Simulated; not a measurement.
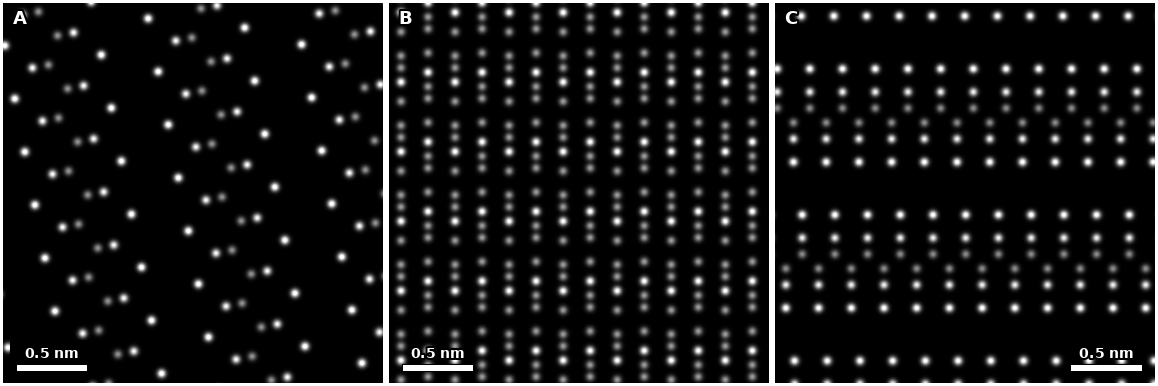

Three views of HfTe$_{3}$ (P2_1/m, No. 11) along different zone axes. Simulation: incoherent imaging, intensity Z^1.7 per atom, probe width 0.50 Å, thin sample. Structure used: the geometry relaxed with DFT PBE, scalar-relativistic, plane waves, PAW.

```
Hf Te
1.0
     5.95355    0.00000    0.00000
     0.00000    3.91447    0.00000
    -0.69356    0.00000   10.57135
Hf Te
2 6
Direct
  0.26899 0.75000 0.16101
  0.73101 0.25000 0.83899
  0.46966 0.75000 0.68131
  0.53034 0.25000 0.31869
  0.75604 0.75000 0.04948
  0.24396 0.25000 0.95052
  0.95485 0.75000 0.68059
  0.04515 0.25000 0.31941
```

Q: Match the panels to the zone axes [1 0 -1], [100] and [120].

A is [100]: projected cell 3.91 × 10.57 Å, 90°, plane group p2mg. B is [1 0 -1]: projected cell 3.91 × 5.04 Å, 90°, plane group p2mg. C is [120]: projected cell 2.37 × 10.59 Å, 93°, plane group p2.

The PBE cell relaxation behind this (8 atoms in its input) took 69 s of wall time on 4 threads (processor not recorded). Launch command: `dft run input.yaml --threads 4 --pin off --max-ram 8192MiB --backend cpu --events-out ev --progress --plain --runs-dir out`. The program was a development build.
